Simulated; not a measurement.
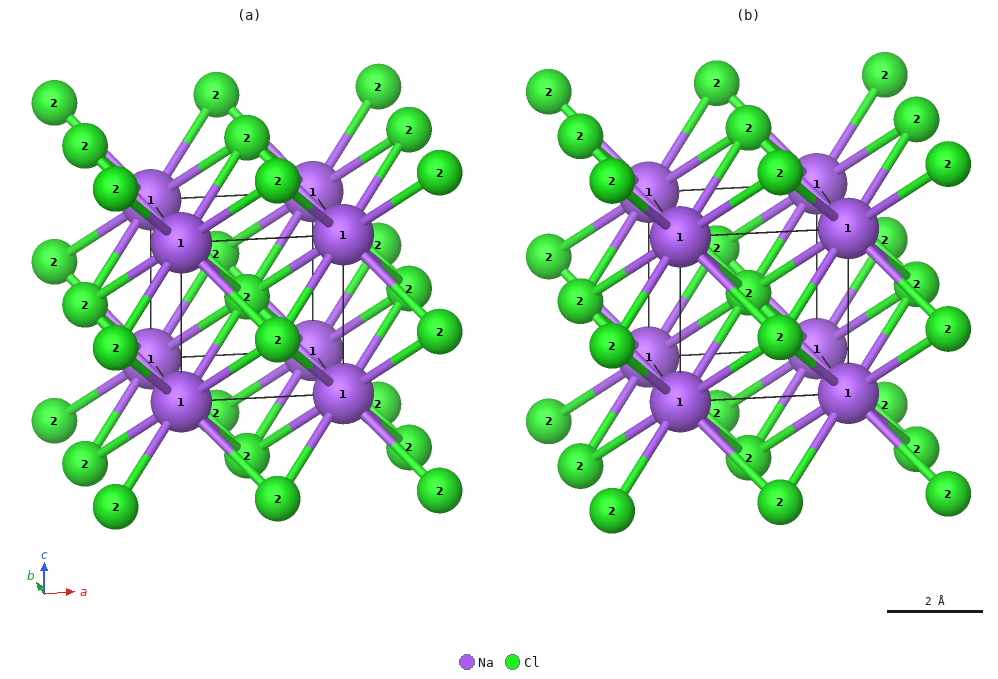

Left: a symmetric starting cell of NaCl. Right: the same structure after one change, at the same scale. A ball-and-stick model of the cell of the calculation, seen slightly off an axis.

Method: DFT PBEsol, scalar-relativistic, plane waves, PAW. (plane-wave cutoff 420 eV; k-point mesh 6 × 6 × 6; occupations gaussian; smearing width 0.02 eV; no spin polarisation)

**What distinguishes the right structure from the left one?**

All lengths are scaled by +3.7 % (volume +11.6 %), the atoms keeping their fractional coordinates. No relaxation follows. The starting cell wasn't computed here and needn't be at equilibrium, so the pressure needn't be due to the change alone.

**How do the computed properties respond?**

Some distances before and after: Cl–Na 3.033 → 3.146 Å. The space group stays Pm-3m (No. 221). The pressure is −3.1 GPa (not all of it need come from the change, since the unchanged cell can be under pressure at this level too). All forces vanish by symmetry.

Run time: the PBEsol single point behind this (2 atoms in its input) took 1.5 s on one thread (processor not recorded). The program was a development build.
